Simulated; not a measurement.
**Geometry relaxation of Zn₁₆Se₁₅ (charge +1) (part 3 of 3)**

The same run, continued: Zn₁₆Se₁₅ (defect cell, 31 atoms in the cell, total charge +1); DFT PBE, scalar-relativistic, plane waves, PAW, spin-polarised; cutoff 420 eV, 2×2×2 k-mesh, Gaussian smearing of 0.01 eV, collinear spins. The structure derives from a Materials Project entry. It belongs to a series of runs on one base structure; here: Se vacancy (site c), charge +1, atoms relaxed at the host's cell, started again with a moment of 3 μB.

Output, continued
```
--- Relaxed structure (2 steps of the walk, 2 accepted, 0 SCFs on fresh bases) ---
  F+E_penalty+E_count = -135166.65598367 eV   max|allowed force component| = 1.209e-2 eV/Å
  atoms:
    - { symbol: Zn, position: [0.5, 0.2688704686, 0.25] }
    - { symbol: Zn, position: [0.25069197210000005, 0.2518926131, 0.5018926131000001] }
    - { symbol: Zn, position: [0.0012006410000000023, 0.2493080279, 0.751200641] }
    - { symbol: Zn, position: [0.7688704686000001, 0.0, 0.25] }
    - { symbol: Zn, position: [0.7518926131000001, 0.2518926131, 0.0006919721000000212] }
    - { symbol: Zn, position: [0.5000000000000001, 0.0, 0.5188704686] }
    - { symbol: Zn, position: [0.24810738690000006, 0.0, 0.7487993590000002] }
    - { symbol: Zn, position: [-0.00120064100000003, 0.7481073869000001, 0.24999999999999997] }
    - { symbol: Zn, position: [0.9987993590000002, 1.0, 0.9981073869000001] }
    - { symbol: Zn, position: [0.7518926130999999, 0.7506919720999999, 0.5018926131000001] }
    - { symbol: Zn, position: [0.5000000000000001, 0.7481073869000001, 0.7487993590000002] }
    - { symbol: Zn, position: [0.24810738690000006, 0.498799359, 0.25] }
    - { symbol: Zn, position: [0.23112953140000003, 0.7311295314000001, -0.018870468599999995] }
    - { symbol: Zn, position: [0.001200641000000031, 0.501200641, 0.4993080279] }
    - { symbol: Zn, position: [0.7493080279, 0.5012006410000001, 0.7512006410000001] }
    - { symbol: Zn, position: [0.5, 0.498799359, -0.0018926131000000005] }
    - { symbol: Se, position: [0.2479843362, 0.0, 0.4980856002] }
    - { symbol: Se, position: [0.0, 0.0, 0.7500000000000001] }
    - { symbol: Se, position: [0.7480856002000001, 0.7479843362000002, 0.25] }
    - { symbol: Se, position: [0.7480856002, 0.0, -0.002015663800000067] }
    - { symbol: Se, position: [0.5, 0.7479843361999999, 0.49808560020000003] }
    - { symbol: Se, position: [0.2519143998, 0.7519143998, 0.749898736] }
    - { symbol: Se, position: [0.0, 0.5, 0.25000000000000006] }
    - { symbol: Se, position: [-0.00010126400000004532, 0.7519143998, 0.0019143998000000217] }
    - { symbol: Se, position: [0.7520156638, 0.500101264, 0.5020156638000001] }
    - { symbol: Se, position: [0.5, 0.5, 0.7500000000000001] }
    - { symbol: Se, position: [0.2479843362, 0.24808560020000003, 0.25] }
    - { symbol: Se, position: [0.25191439979999997, 0.499898736, 0.0019143997999999801] }
    - { symbol: Se, position: [0.00010126400000001756, 0.2520156638, 0.5020156638000001] }
    - { symbol: Se, position: [0.7520156638000001, 0.25201566380000007, 0.750101264] }
    - { symbol: Se, position: [0.5, 0.24808560020000006, -0.002015663799999984] }
--- Löwdin populations: 31 sites ---
  site symbol       q [e]    m [muB]
     0     Zn     10.8764     0.0898
     1     Zn     10.7680     0.0021
     2     Zn     10.7680     0.0021
     3     Zn     10.8764     0.0898
     4     Zn     10.7680     0.0021
     5     Zn     10.8764     0.0898
     6     Zn     10.7680     0.0021
     7     Zn     10.7680     0.0021
     8     Zn     10.7680     0.0021
     9     Zn     10.7680     0.0021
    10     Zn     10.7680     0.0021
    11     Zn     10.7680     0.0021
    12     Zn     10.8764     0.0898
    13     Zn     10.7680     0.0021
    14     Zn     10.7680     0.0021
    15     Zn     10.7680     0.0021
    16     Se     17.0047     0.0180
    17     Se     17.0054     0.0120
    18     Se     17.0047     0.0180
    19     Se     17.0047     0.0180
    20     Se     17.0047     0.0180
    21     Se     17.0047     0.0180
    22     Se     17.0054     0.0120
    23     Se     17.0047     0.0180
    24     Se     17.0047     0.0180
    25     Se     17.0054     0.0120
    26     Se     17.0047     0.0180
    27     Se     17.0047     0.0180
    28     Se     17.0047     0.0180
    29     Se     17.0047     0.0180
    30     Se     17.0047     0.0180
  spilling = 0.007439 (of n_electrons = 431.000000)
```

File populations.tsv
```
# site	symbol	l	j	q_up	q_dn
# orbitals = lowdin
# n_electrons = 431.000000
# spilling = 0.007439
0	Zn	0_4S	-	0.492167	0.402467
0	Zn	2_3D	-	4.990950	4.990811
1	Zn	0_4S	-	0.394077	0.392279
1	Zn	2_3D	-	4.990991	4.990664
2	Zn	0_4S	-	0.394077	0.392279
2	Zn	2_3D	-	4.990991	4.990664
3	Zn	0_4S	-	0.492167	0.402467
3	Zn	2_3D	-	4.990950	4.990811
4	Zn	0_4S	-	0.394077	0.392279
4	Zn	2_3D	-	4.990991	4.990664
5	Zn	0_4S	-	0.492167	0.402467
5	Zn	2_3D	-	4.990950	4.990811
6	Zn	0_4S	-	0.394077	0.392279
6	Zn	2_3D	-	4.990991	4.990664
7	Zn	0_4S	-	0.394077	0.392279
7	Zn	2_3D	-	4.990991	4.990664
8	Zn	0_4S	-	0.394077	0.392279
8	Zn	2_3D	-	4.990991	4.990664
9	Zn	0_4S	-	0.394077	0.392279
9	Zn	2_3D	-	4.990991	4.990664
10	Zn	0_4S	-	0.394077	0.392279
10	Zn	2_3D	-	4.990991	4.990664
11	Zn	0_4S	-	0.394077	0.392279
11	Zn	2_3D	-	4.990991	4.990664
12	Zn	0_4S	-	0.492167	0.402467
12	Zn	2_3D	-	4.990950	4.990811
13	Zn	0_4S	-	0.394077	0.392279
13	Zn	2_3D	-	4.990991	4.990664
14	Zn	0_4S	-	0.394077	0.392279
14	Zn	2_3D	-	4.990991	4.990664
15	Zn	0_4S	-	0.394077	0.392279
15	Zn	2_3D	-	4.990991	4.990664
16	Se	0_4S	-	0.948330	0.945745
16	Se	1_4P	-	2.563062	2.547628
16	Se	2_3D	-	4.999952	4.999952
17	Se	0_4S	-	0.945323	0.944671
17	Se	1_4P	-	2.563427	2.552035
17	Se	2_3D	-	4.999952	4.999952
18	Se	0_4S	-	0.948330	0.945745
18	Se	1_4P	-	2.563062	2.547628
18	Se	2_3D	-	4.999952	4.999952
19	Se	0_4S	-	0.948330	0.945745
19	Se	1_4P	-	2.563062	2.547628
19	Se	2_3D	-	4.999952	4.999952
20	Se	0_4S	-	0.948330	0.945745
20	Se	1_4P	-	2.563062	2.547628
20	Se	2_3D	-	4.999952	4.999952
21	Se	0_4S	-	0.948330	0.945745
21	Se	1_4P	-	2.563062	2.547628
21	Se	2_3D	-	4.999952	4.999952
22	Se	0_4S	-	0.945323	0.944671
22	Se	1_4P	-	2.563427	2.552035
22	Se	2_3D	-	4.999952	4.999952
23	Se	0_4S	-	0.948330	0.945745
23	Se	1_4P	-	2.563062	2.547628
23	Se	2_3D	-	4.999952	4.999952
24	Se	0_4S	-	0.948330	0.945745
24	Se	1_4P	-	2.563062	2.547628
24	Se	2_3D	-	4.999952	4.999952
25	Se	0_4S	-	0.945323	0.944671
25	Se	1_4P	-	2.563427	2.552035
25	Se	2_3D	-	4.999952	4.999952
26	Se	0_4S	-	0.948330	0.945745
26	Se	1_4P	-	2.563062	2.547628
26	Se	2_3D	-	4.999952	4.999952
27	Se	0_4S	-	0.948330	0.945745
27	Se	1_4P	-	2.563062	2.547628
27	Se	2_3D	-	4.999952	4.999952
28	Se	0_4S	-	0.948330	0.945745
28	Se	1_4P	-	2.563062	2.547628
28	Se	2_3D	-	4.999952	4.999952
29	Se	0_4S	-	0.948330	0.945745
29	Se	1_4P	-	2.563062	2.547628
29	Se	2_3D	-	4.999952	4.999952
30	Se	0_4S	-	0.948330	0.945745
30	Se	1_4P	-	2.563062	2.547628
30	Se	2_3D	-	4.999952	4.999952
```

Trajectory as extended XYZ (Å, eV, eV/Å), 2 frames, from step=1 to step=2
```
31
Lattice="-5.7318 5.7318 -5.7318 5.7318 -5.7318 -5.7318 -5.7318 -5.7318 5.7318" Properties=species:S:1:pos:R:3:forces:R:3 step=1 energy=-135166.65598
Zn   -2.7577   -0.1082   -2.9740    0.0042  -0.0042  -0.0042
Zn   -2.8698   -2.8836   -0.0040   -0.0052   0.0085  -0.0052
Zn   -2.8836   -5.7278    2.8698    0.0085   0.0052   0.0052
Zn   -5.8399    2.9740   -2.9740   -0.0042   0.0042  -0.0042
Zn   -2.8698    2.8619   -5.7495   -0.0052  -0.0052   0.0085
Zn   -5.8399   -0.1082    0.1082   -0.0042  -0.0042   0.0042
Zn   -5.7140   -2.8698    2.8698   -0.0085  -0.0052   0.0052
Zn    2.8619   -5.7278   -2.8482   -0.0052   0.0052  -0.0085
Zn   -5.7140   -5.7278   -5.7357   -0.0085   0.0052  -0.0052
Zn   -2.8836   -2.8698   -5.7357    0.0085  -0.0052  -0.0052
Zn   -2.8698   -5.7140   -2.8619   -0.0052  -0.0085   0.0052
Zn    0.0040   -2.8698   -2.8482    0.0052  -0.0052  -0.0085
Zn    2.9740   -2.7577   -5.6236    0.0042   0.0042   0.0042
Zn    0.0040   -5.7278   -0.0177    0.0052   0.0052   0.0085
Zn   -5.7278   -2.8836   -2.8619    0.0052   0.0085   0.0052
Zn    0.0040    0.0177   -5.7357    0.0052  -0.0085  -0.0052
Se   -4.2763   -1.4335    1.4335    0.0107   0.0121  -0.0121
Se   -4.2988   -4.2988    4.2988    0.0000   0.0000   0.0000
Se   -1.4335   -1.4324   -7.1422    0.0121  -0.0121   0.0107
Se   -4.2763    4.2994   -4.2994    0.0107  -0.0121   0.0121
Se   -1.4335   -4.2763   -4.2982    0.0121   0.0107  -0.0121
Se   -1.4324   -7.1641   -1.4555   -0.0121  -0.0121  -0.0107
Se    1.4329   -4.2988   -1.4329    0.0000   0.0000   0.0000
Se    4.2994   -4.3213   -4.2982   -0.0121  -0.0107  -0.0121
Se   -4.3213   -1.4335   -4.2994   -0.0107   0.0121   0.0121
Se   -4.2988   -4.2988   -1.4329    0.0000   0.0000   0.0000
Se   -1.4324   -1.4335   -1.4104   -0.0121   0.0121   0.0107
Se    1.4104   -1.4324   -4.2982   -0.0107  -0.0121  -0.0121
Se   -1.4335   -4.3213    1.4324    0.0121  -0.0107   0.0121
Se   -7.1653   -1.4335   -1.4555    0.0121   0.0121  -0.0107
Se   -1.4324    1.4555   -4.2994   -0.0121   0.0107   0.0121
31
Lattice="-5.7318 5.7318 -5.7318 5.7318 -5.7318 -5.7318 -5.7318 -5.7318 5.7318" Properties=species:S:1:pos:R:3:forces:R:3 step=2 energy=-135166.65598
Zn   -2.7577   -0.1082   -2.9740    0.0042  -0.0042  -0.0042
Zn   -2.8698   -2.8836   -0.0040   -0.0052   0.0085  -0.0052
Zn   -2.8836   -5.7278    2.8698    0.0085   0.0052   0.0052
Zn   -5.8399    2.9740   -2.9740   -0.0042   0.0042  -0.0042
Zn   -2.8698    2.8619   -5.7495   -0.0052  -0.0052   0.0085
Zn   -5.8399   -0.1082    0.1082   -0.0042  -0.0042   0.0042
Zn   -5.7140   -2.8698    2.8698   -0.0085  -0.0052   0.0052
Zn    2.8619   -5.7278   -2.8482   -0.0052   0.0052  -0.0085
Zn   -5.7140   -5.7278   -5.7357   -0.0085   0.0052  -0.0052
Zn   -2.8836   -2.8698   -5.7357    0.0085  -0.0052  -0.0052
Zn   -2.8698   -5.7140   -2.8619   -0.0052  -0.0085   0.0052
Zn    0.0040   -2.8698   -2.8482    0.0052  -0.0052  -0.0085
Zn    2.9740   -2.7577   -5.6236    0.0042   0.0042   0.0042
Zn    0.0040   -5.7278   -0.0177    0.0052   0.0052   0.0085
Zn   -5.7278   -2.8836   -2.8619    0.0052   0.0085   0.0052
Zn    0.0040    0.0177   -5.7357    0.0052  -0.0085  -0.0052
Se   -4.2763   -1.4335    1.4335    0.0107   0.0121  -0.0121
Se   -4.2988   -4.2988    4.2988    0.0000   0.0000   0.0000
Se   -1.4335   -1.4324   -7.1422    0.0121  -0.0121   0.0107
Se   -4.2763    4.2994   -4.2994    0.0107  -0.0121   0.0121
Se   -1.4335   -4.2763   -4.2982    0.0121   0.0107  -0.0121
Se   -1.4324   -7.1641   -1.4555   -0.0121  -0.0121  -0.0107
Se    1.4329   -4.2988   -1.4329    0.0000   0.0000   0.0000
Se    4.2994   -4.3213   -4.2982   -0.0121  -0.0107  -0.0121
Se   -4.3213   -1.4335   -4.2994   -0.0107   0.0121   0.0121
Se   -4.2988   -4.2988   -1.4329    0.0000   0.0000   0.0000
Se   -1.4324   -1.4335   -1.4104   -0.0121   0.0121   0.0107
Se    1.4104   -1.4324   -4.2982   -0.0107  -0.0121  -0.0121
Se   -1.4335   -4.3213    1.4324    0.0121  -0.0107   0.0121
Se   -7.1653   -1.4335   -1.4555    0.0121   0.0121  -0.0107
Se   -1.4324    1.4555   -4.2994   -0.0121   0.0107   0.0121
```

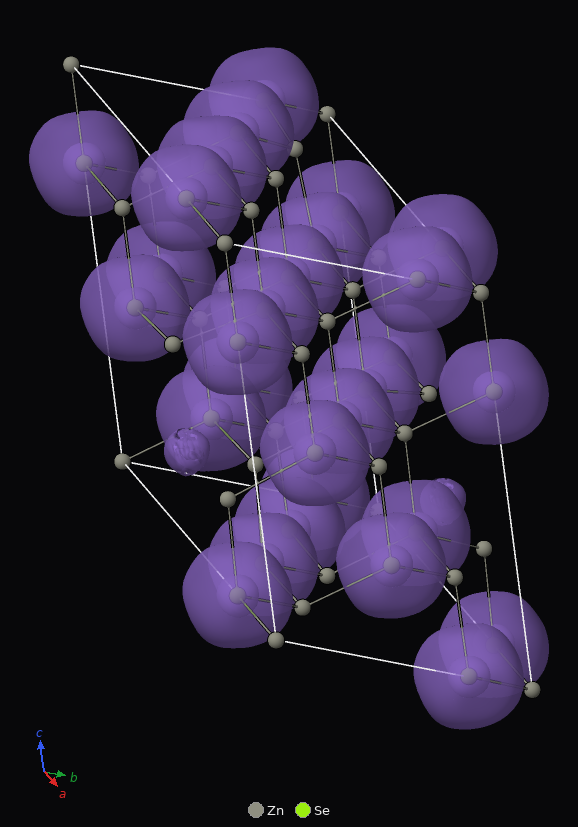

Fig. 1: Isosurface of the ELF at 0.6 (purple), seen at an oblique angle. Only the valence region is drawn (cores and ρ < 0.01 e/Å³ removed). Sticks mark near contacts. The outline is the calculation cell. Values along some short contacts: Zn–Se (2.44 Å): the ELF is about 0.60 at the midpoint. Zn–Se (2.49 Å): the ELF is about 0.60 at the midpoint. In a PAW calculation such maps are meaningful between the atoms, not at the nuclei.

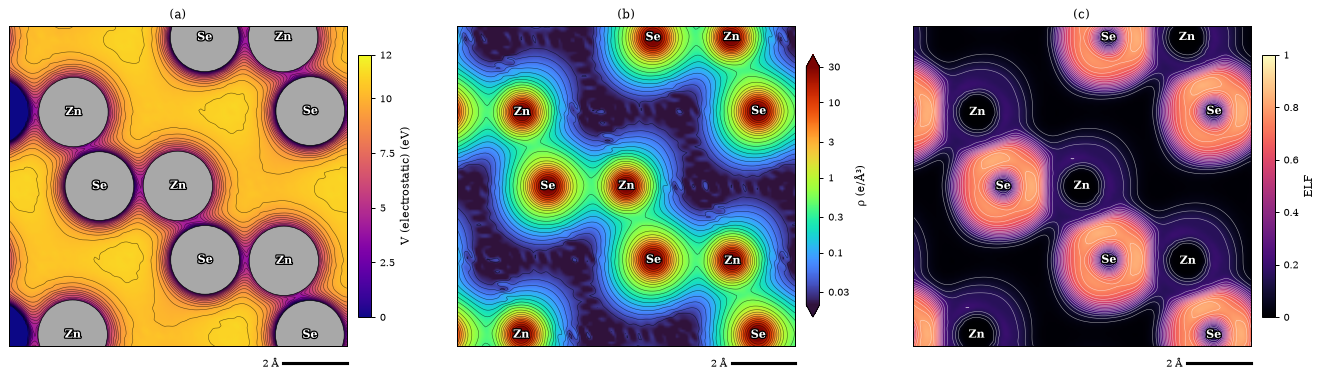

Fig. 2: (a) electrostatic potential energy of an electron; (b) valence pseudo-density; (c) ELF on the (010) plane of the calculation cell. Grey discs, where drawn, cover atomic cores. Zn–Se (2.47 Å): ρ at the midpoint is about 0.46 e/Å³, with its minimum of 0.4 e/Å³ about 1.1 Å from Zn; the ELF is about 0.60 at the midpoint. The density dies away to nearly zero in the voids. Outside the cores the potential energy rises away from the atoms and is highest about 2.3 Å from the nearest atoms; outside the discs it spans about 11 eV, and its zero is arbitrary.

Summary

```json
{"quantity": "outcome", "value": "converged"}
{"quantity": "electrons treated", "value": "431"}
{"quantity": "free energy", "value": "−135166.6560 eV"}
{"quantity": "Fermi energy", "value": "7.382 eV"}
{"quantity": "gap on the k-point mesh", "value": "0.21 eV"}
{"quantity": "net moment of the cell", "value": "1.00 μB"}
{"quantity": "integrated absolute moment", "value": "1.05 μB"}
{"quantity": "final volume", "value": "753.22 Å³"}
{"quantity": "largest force (length of the vector) at the end", "value": "0.020 eV/Å"}
{"quantity": "hardware", "value": "4 threads of Intel Xeon @ 2.50GHz (Skylake/Cascade Lake), 189 GiB of memory available, shared host"}
{"quantity": "wall time", "value": "2.9 min (CPU time 10 min)"}
{"quantity": "peak memory", "value": "3.7 GiB"}
```

Remarks

The cell is charged and computed with a neutralising background, so its energy and pressure depend on the cell and aren't those of a real crystal.
